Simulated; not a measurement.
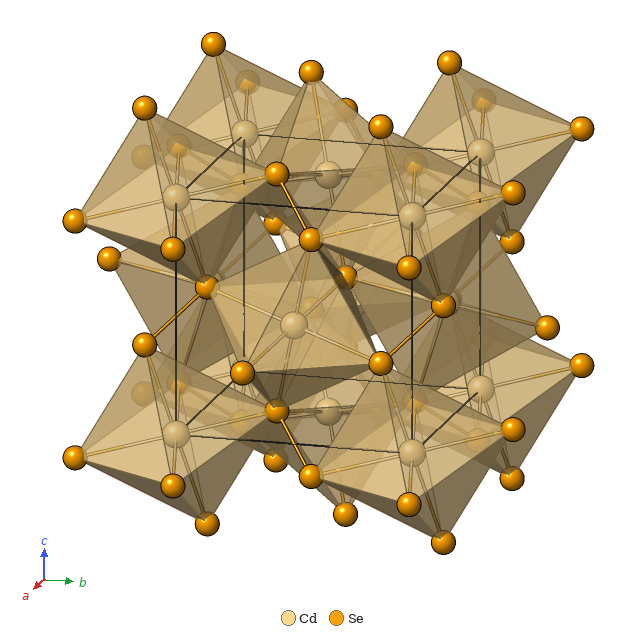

Polyhedral representation of a periodic structure, projected slightly off an axis. The wireframe shows the conventional unit cell. A few atoms beyond the faces are included.

CdSe2, pyrite, space group Pa-3 (No. 205), a = 6.742 Å, b = 6.742 Å, c = 6.742 Å, α = 90.00°, β = 90.00°, γ = 90.00°. The structure comes from a structure listed in the Materials Project. Earlier steps of the study may have refined or changed the cell and positions. It was run through an electronic-structure code as a DFT input.

This one geometry was computed with an electronic-structure code (DFT, plane waves, PAW) at three levels of theory: r2SCAN, PBE and LDA.

Q: Which level gives the highest pressure at this volume, and what does that say about its equilibrium volume?

A: Highest: PBE (0.0 GPa), which points to the largest equilibrium volume. Lowest, with the smallest volume: LDA (-5.0 GPa). Levels within 0.5 GPa of each other can't be told apart.

Q: How does the band gap change with the level of theory?

A: LDA: a gap of 0.41 eV, indirect; PBE: a gap of 0.59 eV, indirect; r2SCAN: a gap of 1.00 eV, indirect.

Q: Collect the results in a table.

A:
| level | cutoff (eV) | k-mesh of the run's cell | gap (eV) | pressure (GPa) |
| --- | --- | --- | --- | --- |
| r2SCAN | 500 | 4×4×4 | 1.00 | -1.7 |
| PBE | 420 | 4×4×4 | 0.59 | 0.0 |
| LDA | 420 | 4×4×4 | 0.41 | -5.0 |

Gaps are taken on the k-mesh, the band path or extra points of each run.

Wall times with 12 atoms in the input: LDA single point, 3.7 min; PBE single point, 4.6 min; r2SCAN single point, 6.7 min. They ran on one thread of Intel Xeon at 2.5 GHz (Skylake/Cascade Lake). Launch command: `dft run input.yaml --threads 1 --pin off --max-ram 2560MiB --backend cpu --events-out ev --progress --plain --runs-dir out`. The times give a sense of scale, and aren't a controlled comparison. The hosts were shared, and the program was a development build.
